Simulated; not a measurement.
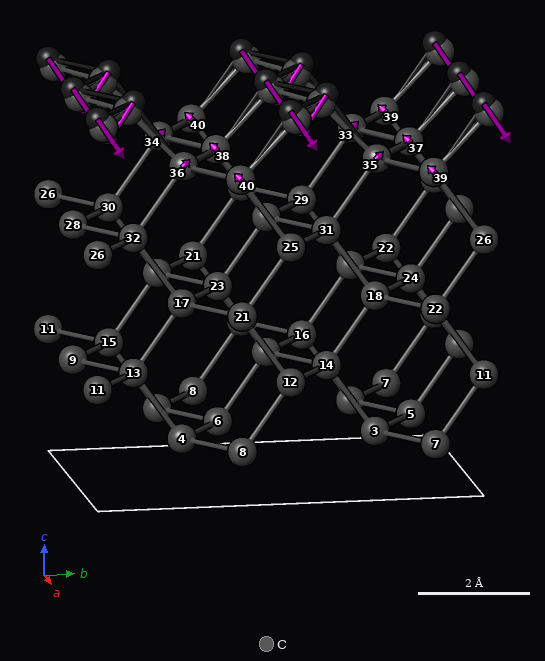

This is a constrained relaxation of a slab of composition C (cut from the Fd-3m phase). The starting structure is drawn faded, the final one solid; purple arrows show the displacements, 5 times their true length.

The picture is a ball-and-stick view of the cell of the calculation, outlined in the plane, without the vacuum (origin shifted), seen slightly off an axis.

Case: clean slab, lower planes held. The slab is the (1 1 0) face of C. 24 atoms are held fixed.

Method: DFT PBE+D3(BJ), scalar-relativistic, plane waves, PAW.

Input
```yaml
crystal:
  lattice:
    - [5.0301999808, 0.0, 0.0]
    - [0.0, 7.1137770343, 0.0]
    - [0.0, 0.0, 22.287749976]
  atoms:
    - { symbol: C, position: [0.25, 0.5, 0.3589415714] }
    - { symbol: C, position: [0.25, 0.0, 0.3589415714] }
    - { symbol: C, position: [0.75, 0.5, 0.3589415714] }
    - { symbol: C, position: [0.75, 0.0, 0.3589415714] }
    - { symbol: C, position: [0.5, 0.625, 0.3589415714] }
    - { symbol: C, position: [0.5, 0.125, 0.3589415714] }
    - { symbol: C, position: [0.0, 0.625, 0.3589415714] }
    - { symbol: C, position: [0.0, 0.125, 0.3589415714] }
    - { symbol: C, position: [0.5, 0.75, 0.4153649429] }
    - { symbol: C, position: [0.5, 0.25, 0.4153649429] }
    - { symbol: C, position: [0.0, 0.75, 0.4153649429] }
    - { symbol: C, position: [0.0, 0.25, 0.4153649429] }
    - { symbol: C, position: [0.75, 0.875, 0.4153649429] }
    - { symbol: C, position: [0.75, 0.375, 0.4153649429] }
    - { symbol: C, position: [0.25, 0.875, 0.4153649429] }
    - { symbol: C, position: [0.25, 0.375, 0.4153649429] }
    - { symbol: C, position: [0.75, 0.0, 0.4717883143] }
    - { symbol: C, position: [0.75, 0.5, 0.4717883143] }
    - { symbol: C, position: [0.25, 0.0, 0.4717883143] }
    - { symbol: C, position: [0.25, 0.5, 0.4717883143] }
    - { symbol: C, position: [0.0, 0.125, 0.4717883143] }
    - { symbol: C, position: [0.0, 0.625, 0.4717883143] }
    - { symbol: C, position: [0.5, 0.125, 0.4717883143] }
    - { symbol: C, position: [0.5, 0.625, 0.4717883143] }
    - { symbol: C, position: [0.0, 0.25, 0.5282116857] }
    - { symbol: C, position: [0.0, 0.75, 0.5282116857] }
    - { symbol: C, position: [0.5, 0.25, 0.5282116857] }
    - { symbol: C, position: [0.5, 0.75, 0.5282116857] }
    - { symbol: C, position: [0.25, 0.375, 0.5282116857] }
    - { symbol: C, position: [0.25, 0.875, 0.5282116857] }
    - { symbol: C, position: [0.75, 0.375, 0.5282116857] }
    - { symbol: C, position: [0.75, 0.875, 0.5282116857] }
    - { symbol: C, position: [0.25, 0.5, 0.5846350571] }
    - { symbol: C, position: [0.25, 0.0, 0.5846350571] }
    - { symbol: C, position: [0.75, 0.5, 0.5846350571] }
    - { symbol: C, position: [0.75, 0.0, 0.5846350571] }
    - { symbol: C, position: [0.5, 0.625, 0.5846350571] }
    - { symbol: C, position: [0.5, 0.125, 0.5846350571] }
    - { symbol: C, position: [0.0, 0.625, 0.5846350571] }
    - { symbol: C, position: [0.0, 0.125, 0.5846350571] }
    - { symbol: C, position: [0.5, 0.75, 0.6410584286] }
    - { symbol: C, position: [0.5, 0.25, 0.6410584286] }
    - { symbol: C, position: [0.0, 0.75, 0.6410584286] }
    - { symbol: C, position: [0.0, 0.25, 0.6410584286] }
    - { symbol: C, position: [0.75, 0.875, 0.6410584286] }
    - { symbol: C, position: [0.75, 0.375, 0.6410584286] }
    - { symbol: C, position: [0.25, 0.875, 0.6410584286] }
    - { symbol: C, position: [0.25, 0.375, 0.6410584286] }
basis:
  ecutwfc: 420
kpoints:
  mp_grid: { grid: [3, 2, 1] }
hamiltonian:
  xc: pbe
  dispersion: d3bj
scf:
  occupations: { method: gaussian, width: 0.05 }
output:
  forces: true
  eigenvalues: true
  write_density: true
  write_potential: true
  elf: true
  volumetric_format: npy
relax:
  adjacent_minimum: "off"
  f_tol: 0.03
  max_steps: 70
  constraints:
    - { sites: [0, 1, 2, 3, 4, 5, 6, 7, 8, 9, 10, 11, 12, 13, 14, 15, 16, 17, 18, 19, 20, 21, 22, 23] }
efield:
  axis: 3
  dipole_correction: true
  ramp_width: 0.04
```

Launched with:
```bash
dft run input.yaml --threads 4 --pin off --max-ram 12288MiB --backend cpu --events-out ev --progress --plain --runs-dir out
```

What did the optimiser do to the structure, and how much energy did it gain?

After 6 geometry steps the energy has fallen by 3.457 eV per cell of the calculation. The largest force component left free by the constraints goes from 4.5 to 0.0049 eV/Å. The largest moves, 0.19 Å, are those of 8 atoms (C41, C42, C43, C44 and others). C44 goes at 33° to the normal (−c side). The lattice vectors keep their values. Some distances before and after: C41–C45 1.540 → 1.430 Å, C33–C48 1.540 → 1.479 Å, C25–C40 1.540 → 1.593 Å, C33–C37 1.540 → 1.503 Å. Bond angles that change, for instance: C45–C41–C47 109.5° → 123.2°, C31–C35–C46 109.5° → 100.5°, C37–C35–C39 109.5° → 113.6°.

Limits of the set-up: the k-point mesh may be coarse for a cell with partly filled bands.

Time and hardware: a run of the PBE+D3(BJ) relaxation behind this (48 atoms in its input) took 2.3 min (wall time) on 4 threads of Intel Xeon at 2.7 GHz, with a peak memory of 1.9 GiB. The host was shared, and the program was a development build.
